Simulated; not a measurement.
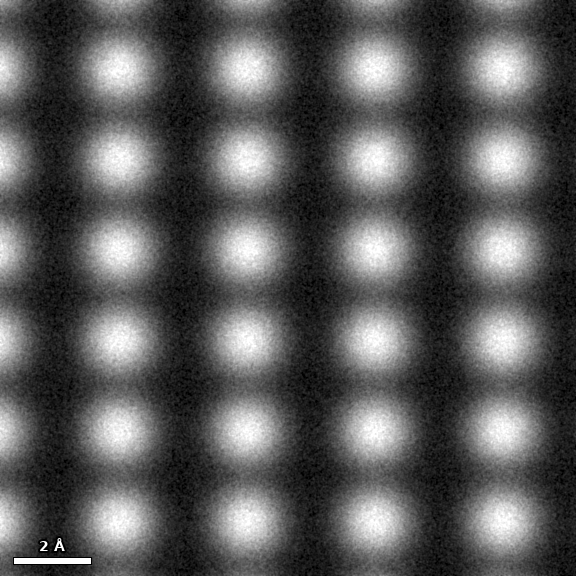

HAADF-like image of a crystal. The image is simulated as a sum over atoms of Z^1.7, blurred by a 1.30 Å probe (no channelling). The probe carries 15 % of its weight in a tail 2.5 times as wide. The display is stretched by a gamma of 0.65; percentages refer to the linear signal. Shot noise was added.

> Measure the repeat of the pattern.

The pattern repeats on a rectangular net of 2.4 × 3.4 Å.

> What is the plane group of the image?

p2mm: mirror lines in two perpendicular directions, with twofold points where they cross.

> How many columns does the smallest repeating cell hold, and how many levels of brightness?

1 column in the primitive cell of 8.0 Å², all of one brightness.

The crystal is Ba (Im-3m, No. 229) seen along [110]. Atomic positions: the end point of a relaxation with DFT, LDA (PW92), plane waves (420 eV) with PAW, scalar-relativistic.

A run of the calculation behind this took 3 s on 4 threads (processor not recorded). The program was a development build.
